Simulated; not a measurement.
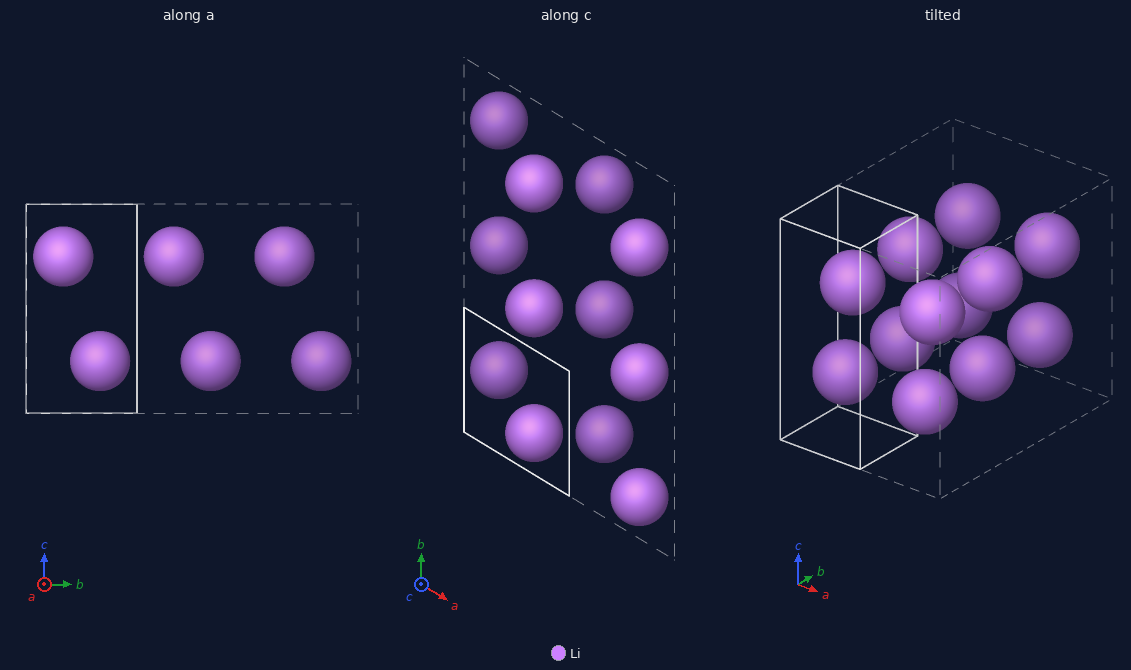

We look at a spheres-only model of the crystal along the a axis, along the c axis and slightly off an axis. A 2×3×1 array of cells is drawn; the unit cell has the solid edges. Cell: a = 3.111 Å, b = 3.152 Å, c = 5.093 Å, α = 90.00°, β = 90.00°, γ = 121.28°.

What does the picture show?

The element is lithium. Strictly the space group is P2_1/m (No. 11, within 0.01 Å). It is a distorted form of a primitive hexagonal structure, space group P6_3/mmc (No. 194) within 0.25 Å: hexagonal close-packed (Mg type). The cell holds two atoms.

The structure comes from a measured structure from the Crystallography Open Database. The cell was then strained or its atoms displaced on purpose. A calculation with the program used it as input.

Run time: the run behind this (2 atoms in its input) took 11 s (wall time) on one thread of Arm Neoverse V1, with a peak memory of 0.45 GiB. The host was shared, and the program was a development build.
